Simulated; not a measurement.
# Run report: ScIn3, geometry relaxation (part 1 of 2)

ScIn3 (Pm-3m, 4 atoms in the cell), computed with DFT, PBE, plane waves, PAW, no spin polarisation.

The structure derives from an entry of the Crystallography Open Database. Some settings of this run were made unusual or wrong on purpose. Figures and captions count atoms from 1; the log counts them from 0 in places.

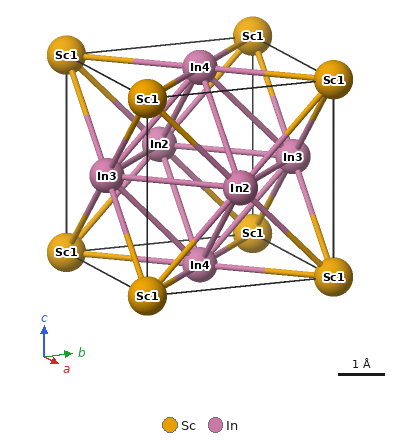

**Figure 1.** The starting structure (ball-and-stick view of the cell of the calculation, seen slightly off an axis; atoms are numbered from 1 in the order of the input). Near neighbours in the crystal (not all of them lie inside the picture): Sc has 12 In at 3.15 Å; In has 8 In at 3.15 Å and 4 Sc at 3.15 Å.

## Input
```yaml
crystal:
  lattice:
    - [4.46, 0.0, 0.0]
    - [0.0, 4.46, 0.0]
    - [0.0, 0.0, 4.46]
  atoms:
    - { symbol: Sc, position: [0.0, 0.0, 0.0] }
    - { symbol: In, position: [0.0, 0.5, 0.5] }
    - { symbol: In, position: [0.5, 0.0, 0.5] }
    - { symbol: In, position: [0.5, 0.5, 0.0] }
kpoints:
  mp_grid: { grid: [8, 8, 8] }
scf:
  occupations: { method: fermi_dirac, width: 0.05 }
  convergence: { dr2_threshold: 1.0e-14 }
  max_iter: 100
hamiltonian:
  xc: pbe
  pseudopotentials: { kind: paw }
output:
  forces: true
  stress: true
relax:
  f_tol: 0.005
  max_steps: 50
  cell: {}
```

Command:
```bash
dft run input.yaml --threads 1 --pin off --max-ram 3072MiB --backend cpu --events-out ev --progress --plain --runs-dir out
```

## The program's output
```
The last accepted step is kept in [file] (removed where the run ends without a failure and the disk answers)
Engine: dft, aarch64-unknown-linux-gnu
Pseudopotentials: kind: paw
Pseudopotential: Sc, paw, valence charge 11, recommended cutoff 420 eV (normal), Sc.paw
Pseudopotential: In, paw, valence charge 13, recommended cutoff 420 eV (normal), In.paw
Functional definition: PBE
  parameter kappa = 0.804
  parameter beta = 0.06672455060314922
  exchange = pbe_x(kappa = kappa, mu = beta*pi^2/3)
  correlation = pbe_c(beta = beta)
Crystal: 4 atoms, lattice volume = 88.717 Å³
Basis set: ecut = 420 eV, 1743 PW (Γ), exchange–correlation on 60×60×60 points (8 copies of the dense FFT grid, shifted against one another)
Bands: 30, of which v1, the nominal top of the filled ones, is band 25 counted from 1 (24 counted from 0)
Symmetry: 48 space group operations
Space group: Pm-3m (ITA 221), of the structure as read, at distance tolerance 4.5e-5 Å
k-points: 35 of 512
Non-local potential: Sc, projectors of the file, l = 0: 3, l = 1: 2, l = 2: 3, l = 3: 1
Non-local potential: In, projectors of the file, l = 0: 2, l = 1: 2, l = 2: 2, l = 3: 2
PAW form: soft (Blöchl's): semilocal exchange-correlation on the pseudo side does not see the compensation charge
PAW one-centre angular grid: Sc, 590 points (default); XC on 64 Gauss nodes
PAW one-centre angular grid: In, 590 points (default); XC on 64 Gauss nodes
Initial density: superposition of atomic densities (neutral atoms: chi_scale 0, normalization atom), corrected by the library's trained network
Initial wavefunctions: pseudopotential atomic-orbital guess
Functional: x = pbe(κ = 0.804, μ = 0.2195149727645171), c = pbe(β = 0.06672455060314922)
SCF iter   1: F=—  HF=-18930.547120 eV  |F-HF|=—  |Δ(HF+E_count)|=         —  Δρ=2.66e-3  dr2=2.05e-2  ethr=1.77e-3  ⟨swp⟩=6.1  Hψ=4506  notcnv=0
preconditioner: auto → Kerker (q_TF=auto, 2.480 Å⁻¹)  [metal: Δε(μ)=0.071 eV  Ē_g=13.148 eV  σ=0.050 eV  W_gap=0.34  n_scr=26 (ndim 8)  ℏωp=25.5 eV  f_vac=0.000  D(μ)=1.55/eV (n_scr^D=6)]
SCF iter   2: F=—  HF=-18930.544426 eV  |F-HF|=—  |Δ(HF+E_count)|=   2.69e-3  Δρ=1.58e-3  dr2=5.99e-3  ethr=4.10e-5  ⟨swp⟩=2.0  Hψ=1476  notcnv=0
SCF iter   3: F=—  HF=-18930.543102 eV  |F-HF|=—  |Δ(HF+E_count)|=   1.32e-3  Δρ=7.53e-4  dr2=1.61e-3  ethr=1.20e-5  ⟨swp⟩=2.0  Hψ=1390  notcnv=0
SCF iter   4: F=—  HF=-18930.542706 eV  |F-HF|=—  |Δ(HF+E_count)|=   3.96e-4  Δρ=1.51e-4  dr2=2.21e-5  ethr=3.23e-6  ⟨swp⟩=2.0  Hψ=1264  notcnv=0
SCF iter   5: F=—  HF=-18930.542693 eV  |F-HF|=—  |Δ(HF+E_count)|=   1.32e-5  Δρ=4.31e-5  dr2=1.45e-6  ethr=4.41e-8  ⟨swp⟩=2.0  Hψ=1262  notcnv=0
SCF iter   6: F=—  HF=-18930.542692 eV  |F-HF|=—  |Δ(HF+E_count)|=   9.98e-7  Δρ=1.26e-5  dr2=1.42e-7  ethr=2.90e-9  ⟨swp⟩=2.1  Hψ=1727  notcnv=0
SCF iter   7: F=—  HF=-18930.542692 eV  |F-HF|=—  |Δ(HF+E_count)|=   3.99e-8  Δρ=3.37e-6  dr2=1.02e-8  ethr=2.84e-10  ⟨swp⟩=2.0  Hψ=1740  notcnv=0
SCF iter   8: F=—  HF=-18930.542692 eV  |F-HF|=—  |Δ(HF+E_count)|=  8.99e-10  Δρ=7.17e-7  dr2=6.55e-10  ethr=2.05e-11  ⟨swp⟩=2.0  Hψ=1219  notcnv=0
SCF iter   9: F=—  HF=-18930.542692 eV  |F-HF|=—  |Δ(HF+E_count)|=  4.00e-11  Δρ=1.31e-7  dr2=2.14e-11  ethr=1.31e-12  ⟨swp⟩=1.9  Hψ=1123  notcnv=0
SCF iter  10: F=—  HF=-18930.542692 eV  |F-HF|=—  |Δ(HF+E_count)|=  1.46e-11  Δρ=2.71e-8  dr2=5.03e-13  ethr=4.28e-14 (applied; sched 1.00e-12)  ⟨swp⟩=2.5  Hψ=1822  notcnv=0
SCF iter  11: F=—  HF=-18930.542692 eV  |F-HF|=—  |Δ(HF+E_count)|=  7.28e-12  Δρ=5.07e-9  dr2=4.56e-14  ethr=1.01e-15 (applied; sched 1.00e-12)  ⟨swp⟩=2.0  Hψ=1934  notcnv=0
SCF iter  12: F=-18930.542692 eV  HF=-18930.542692 eV  |F-HF|=0.00e0  |Δ(HF+E_count)|=  7.28e-12  Δρ=7.95e-10  dr2=8.85e-16  ethr=1.00e-12  ⟨swp⟩=3.0  Hψ=2916  notcnv=0
SCF 1 converged in 12 iterations: F = -18930.542692 eV  dr2 = 8.85e-16
  greatest PAW one-centre occupation: 0.998 electrons in one spin orbital (limit 2), on the Sc atom at site 0 (counted from 0), in its partial waves of l = 0
relax step   1: F+E_penalty+E_count = -18930.54269177 eV  Δ(F+E_penalty+E_count) = +0.000e0 eV  max|allowed force component| = 2.211e-28 eV/Å  Δτ_max = 0.0000 Å  P = +3.350 GPa  Ω = 88.717 Å³  (12 SCF iters, accepted)
Crystal: 4 atoms, lattice volume = 96.042 Å³
Basis set: ecut = 420 eV, 1863 PW (Γ), exchange–correlation on 60×60×60 points (8 copies of the dense FFT grid, shifted against one another)
Initial density: handed on by an earlier stage of this run
Initial wavefunctions: those handed on with the density
iter 1 solved again at ethr=3.10e-4 eV; its pass at ethr=3.10e-3 eV (dr2=1.55e-1 eV) is discarded
SCF iter   1: F=—  HF=-18930.608112 eV  |F-HF|=—  |Δ(HF+E_count)|=         —  Δρ=7.22e-3  dr2=1.57e-1  ethr=3.10e-4  ⟨swp⟩=1.0  Hψ=5524  notcnv=0
preconditioner: auto → Resta (q_TF=auto, 2.447 Å⁻¹)  ε∞=4.5  [insulator: Δε(μ)=0.177 eV  Ē_g=13.105 eV  σ=0.050 eV  W_gap=0.56  n_scr=26 (ndim 8)  ℏωp=24.6 eV  f_vac=0.000  D(μ)=1.78/eV (n_scr^D=6)  ε∞_Penn≈4.5]
SCF iter   2: F=—  HF=-18930.582662 eV  |F-HF|=—  |Δ(HF+E_count)|=   2.54e-2  Δρ=3.10e-3  dr2=2.83e-2  ethr=3.10e-4  ⟨swp⟩=2.0  Hψ=1290  notcnv=0
preconditioner: auto → Kerker (q_TF=auto, 2.447 Å⁻¹)  [metal: Δε(μ)=0.055 eV  Ē_g=12.975 eV  σ=0.050 eV  W_gap=0.26  n_scr=26 (ndim 8)  ℏωp=24.6 eV  f_vac=0.000  D(μ)=1.75/eV (n_scr^D=6)]
SCF iter   3: F=—  HF=-18930.577423 eV  |F-HF|=—  |Δ(HF+E_count)|=   5.24e-3  Δρ=6.68e-4  dr2=3.37e-4  ethr=5.65e-5  ⟨swp⟩=2.0  Hψ=1392  notcnv=0
SCF iter   4: F=—  HF=-18930.577406 eV  |F-HF|=—  |Δ(HF+E_count)|=   1.68e-5  Δρ=1.74e-4  dr2=2.63e-5  ethr=6.75e-7  ⟨swp⟩=2.0  Hψ=1931  notcnv=0
SCF iter   5: F=—  HF=-18930.577554 eV  |F-HF|=—  |Δ(HF+E_count)|=   1.48e-4  Δρ=3.69e-5  dr2=1.30e-6  ethr=5.26e-8  ⟨swp⟩=2.1  Hψ=1223  notcnv=0
SCF iter   6: F=—  HF=-18930.577549 eV  |F-HF|=—  |Δ(HF+E_count)|=   4.83e-6  Δρ=7.49e-6  dr2=7.62e-8  ethr=2.60e-9  ⟨swp⟩=2.0  Hψ=1770  notcnv=0
SCF iter   7: F=—  HF=-18930.577549 eV  |F-HF|=—  |Δ(HF+E_count)|=   1.60e-8  Δρ=1.29e-6  dr2=1.97e-9  ethr=1.52e-10  ⟨swp⟩=2.0  Hψ=1268  notcnv=0
SCF iter   8: F=—  HF=-18930.577549 eV  |F-HF|=—  |Δ(HF+E_count)|=  6.22e-10  Δρ=3.51e-7  dr2=2.06e-10  ethr=3.93e-12  ⟨swp⟩=2.0  Hψ=1265  notcnv=0
SCF iter   9: F=—  HF=-18930.577549 eV  |F-HF|=—  |Δ(HF+E_count)|=  1.46e-11  Δρ=9.31e-8  dr2=2.13e-11  ethr=4.12e-13 (applied; sched 1.00e-12)  ⟨swp⟩=2.0  Hψ=1253  notcnv=0
SCF iter  10: F=—  HF=-18930.577549 eV  |F-HF|=—  |Δ(HF+E_count)|=  7.28e-12  Δρ=1.37e-8  dr2=2.68e-13  ethr=4.27e-14 (applied; sched 1.00e-12)  ⟨swp⟩=2.0  Hψ=1260  notcnv=0
SCF iter  11: F=-18930.577549 eV  HF=-18930.577549 eV  |F-HF|=3.64e-12  |Δ(HF+E_count)|=  3.64e-12  Δρ=2.42e-9  dr2=7.25e-15  ethr=1.00e-12  ⟨swp⟩=2.1  Hψ=3851  notcnv=0
SCF 2 converged in 11 iterations: F = -18930.577549 eV  dr2 = 7.25e-15
relax step   2: F+E_penalty+E_count = -18930.57754941 eV  Δ(F+E_penalty+E_count) = -3.486e-2 eV  max|allowed force component| = 8.825e-30 eV/Å  Δτ_max = 0.0000 Å  P = -1.388 GPa  Ω = 96.042 Å³  energy of the carried Pulay correction = -1.949e-3 eV  (11 SCF iters, accepted)
Crystal: 4 atoms, lattice volume = 93.774 Å³
Basis set: ecut = 420 eV, 1839 PW (Γ), exchange–correlation on 60×60×60 points (8 copies of the dense FFT grid, shifted against one another)
iter 1 solved again at ethr=2.49e-5 eV; its pass at ethr=3.10e-3 eV (dr2=1.24e-2 eV) is discarded
SCF iter   1: F=—  HF=-18930.591432 eV  |F-HF|=—  |Δ(HF+E_count)|=         —  Δρ=2.09e-3  dr2=1.26e-2  ethr=2.49e-5  ⟨swp⟩=1.0  Hψ=5305  notcnv=0
preconditioner: auto → Kerker (q_TF=auto, 2.457 Å⁻¹)  [metal: Δε(μ)=0.063 eV  Ē_g=12.902 eV  σ=0.050 eV  W_gap=0.30  n_scr=26 (ndim 8)  ℏωp=24.9 eV  f_vac=0.000  D(μ)=1.65/eV (n_scr^D=6)]
SCF iter   2: F=—  HF=-18930.589419 eV  |F-HF|=—  |Δ(HF+E_count)|=   2.01e-3  Δρ=7.51e-4  dr2=1.17e-3  ethr=2.49e-5  ⟨swp⟩=2.0  Hψ=1315  notcnv=0
SCF iter   3: F=—  HF=-18930.589181 eV  |F-HF|=—  |Δ(HF+E_count)|=   2.38e-4  Δρ=4.10e-4  dr2=3.62e-4  ethr=2.34e-6  ⟨swp⟩=1.5  Hψ=1074  notcnv=0
SCF iter   4: F=—  HF=-18930.589072 eV  |F-HF|=—  |Δ(HF+E_count)|=   1.09e-4  Δρ=7.04e-5  dr2=8.09e-6  ethr=7.23e-7  ⟨swp⟩=2.0  Hψ=1896  notcnv=0
SCF iter   5: F=—  HF=-18930.589147 eV  |F-HF|=—  |Δ(HF+E_count)|=   7.51e-5  Δρ=1.75e-5  dr2=5.95e-7  ethr=1.62e-8  ⟨swp⟩=2.0  Hψ=1264  notcnv=0
SCF iter   6: F=—  HF=-18930.589148 eV  |F-HF|=—  |Δ(HF+E_count)|=   3.06e-7  Δρ=4.46e-6  dr2=2.52e-8  ethr=1.19e-9  ⟨swp⟩=2.0  Hψ=1263  notcnv=0
SCF iter   7: F=—  HF=-18930.589148 eV  |F-HF|=—  |Δ(HF+E_count)|=  3.24e-10  Δρ=1.59e-6  dr2=3.53e-9  ethr=5.04e-11  ⟨swp⟩=2.5  Hψ=1684  notcnv=0
SCF iter   8: F=—  HF=-18930.589148 eV  |F-HF|=—  |Δ(HF+E_count)|=  2.44e-10  Δρ=2.75e-7  dr2=8.73e-11  ethr=7.05e-12  ⟨swp⟩=2.6  Hψ=1664  notcnv=0
SCF iter   9: F=—  HF=-18930.589148 eV  |F-HF|=—  |Δ(HF+E_count)|=  1.82e-11  Δρ=4.47e-8  dr2=1.53e-12  ethr=1.75e-13 (applied; sched 1.00e-12)  ⟨swp⟩=2.7  Hψ=1807  notcnv=0
SCF iter  10: F=—  HF=-18930.589148 eV  |F-HF|=—  |Δ(HF+E_count)|=  3.64e-12  Δρ=1.63e-8  dr2=3.54e-13  ethr=3.07e-15 (applied; sched 1.00e-12)  ⟨swp⟩=2.0  Hψ=1906  notcnv=0
SCF iter  11: F=—  HF=-18930.589148 eV  |F-HF|=—  |Δ(HF+E_count)|=  7.28e-12  Δρ=5.32e-9  dr2=2.50e-14  ethr=7.07e-16 (applied; sched 1.00e-12)  ⟨swp⟩=2.0  Hψ=1894  notcnv=0
SCF iter  12: F=-18930.589148 eV  HF=-18930.589148 eV  |F-HF|=3.64e-12  |Δ(HF+E_count)|=  3.64e-12  Δρ=1.02e-9  dr2=1.42e-15  ethr=1.00e-12  ⟨swp⟩=3.1  Hψ=2919  notcnv=0
SCF 3 converged in 12 iterations: F = -18930.589148 eV  dr2 = 1.42e-15
relax step   3: F+E_penalty+E_count = -18930.58914756 eV  Δ(F+E_penalty+E_count) = -1.160e-2 eV  max|allowed force component| = 6.968e-30 eV/Å  Δτ_max = 0.0000 Å  P = -0.140 GPa  Ω = 93.774 Å³  energy of the carried Pulay correction = -1.373e-3 eV  (12 SCF iters, accepted)
Crystal: 4 atoms, lattice volume = 93.544 Å³
iter 1 solved again at ethr=2.83e-7 eV; its pass at ethr=3.10e-3 eV (dr2=1.41e-4 eV) is discarded
SCF iter   1: F=—  HF=-18930.589261 eV  |F-HF|=—  |Δ(HF+E_count)|=         —  Δρ=2.21e-4  dr2=1.40e-4  ethr=2.83e-7  ⟨swp⟩=2.0  Hψ=5093  notcnv=0
preconditioner: auto → Kerker (q_TF=auto, 2.458 Å⁻¹)  [metal: Δε(μ)=0.070 eV  Ē_g=12.969 eV  σ=0.050 eV  W_gap=0.34  n_scr=26 (ndim 8)  ℏωp=24.9 eV  f_vac=0.000  D(μ)=1.64/eV (n_scr^D=6)]
SCF iter   2: F=—  HF=-18930.589243 eV  |F-HF|=—  |Δ(HF+E_count)|=   1.74e-5  Δρ=7.90e-5  dr2=1.36e-5  ethr=2.80e-7  ⟨swp⟩=2.0  Hψ=1142  notcnv=0
SCF iter   3: F=—  HF=-18930.589311 eV  |F-HF|=—  |Δ(HF+E_count)|=   6.79e-5  Δρ=4.33e-5  dr2=3.88e-6  ethr=2.72e-8  ⟨swp⟩=1.6  Hψ=1090  notcnv=0
SCF iter   4: F=—  HF=-18930.589311 eV  |F-HF|=—  |Δ(HF+E_count)|=   1.61e-8  Δρ=7.67e-6  dr2=9.62e-8  ethr=7.76e-9  ⟨swp⟩=2.0  Hψ=1896  notcnv=0
SCF iter   5: F=—  HF=-18930.589311 eV  |F-HF|=—  |Δ(HF+E_count)|=   1.67e-8  Δρ=1.73e-6  dr2=5.85e-9  ethr=1.92e-10  ⟨swp⟩=2.0  Hψ=1262  notcnv=0
SCF iter   6: F=—  HF=-18930.589311 eV  |F-HF|=—  |Δ(HF+E_count)|=  7.39e-10  Δρ=6.82e-7  dr2=5.65e-10  ethr=1.17e-11  ⟨swp⟩=3.0  Hψ=1957  notcnv=0
SCF iter   7: F=—  HF=-18930.589311 eV  |F-HF|=—  |Δ(HF+E_count)|=  5.82e-11  Δρ=1.70e-7  dr2=4.83e-11  ethr=1.13e-12  ⟨swp⟩=2.1  Hψ=1301  notcnv=0
SCF iter   8: F=—  HF=-18930.589311 eV  |F-HF|=—  |Δ(HF+E_count)|=  7.28e-12  Δρ=4.84e-8  dr2=1.92e-12  ethr=9.66e-14 (applied; sched 1.00e-12)  ⟨swp⟩=2.3  Hψ=1809  notcnv=0
SCF iter   9: F=—  HF=-18930.589311 eV  |F-HF|=—  |Δ(HF+E_count)|=  3.64e-12  Δρ=1.51e-8  dr2=2.67e-13  ethr=3.84e-15 (applied; sched 1.00e-12)  ⟨swp⟩=2.0  Hψ=1931  notcnv=0
SCF iter  10: F=—  HF=-18930.589311 eV  |F-HF|=—  |Δ(HF+E_count)|=  1.09e-11  Δρ=4.26e-9  dr2=1.55e-14  ethr=5.35e-16 (applied; sched 1.00e-12)  ⟨swp⟩=2.0  Hψ=1146  notcnv=0
SCF iter  11: F=-18930.589311 eV  HF=-18930.589311 eV  |F-HF|=3.64e-12  |Δ(HF+E_count)|=  3.64e-12  Δρ=5.91e-10  dr2=5.28e-16  ethr=1.00e-12  ⟨swp⟩=3.1  Hψ=2917  notcnv=0
SCF 4 converged in 11 iterations: F = -18930.589311 eV  dr2 = 5.28e-16
```

Timing: the run behind this (4 atoms in its input) needed 34 s of wall time on one thread of Arm Neoverse V1, with a peak memory of 0.4 GiB. The host was shared with other jobs. The program was a development build.
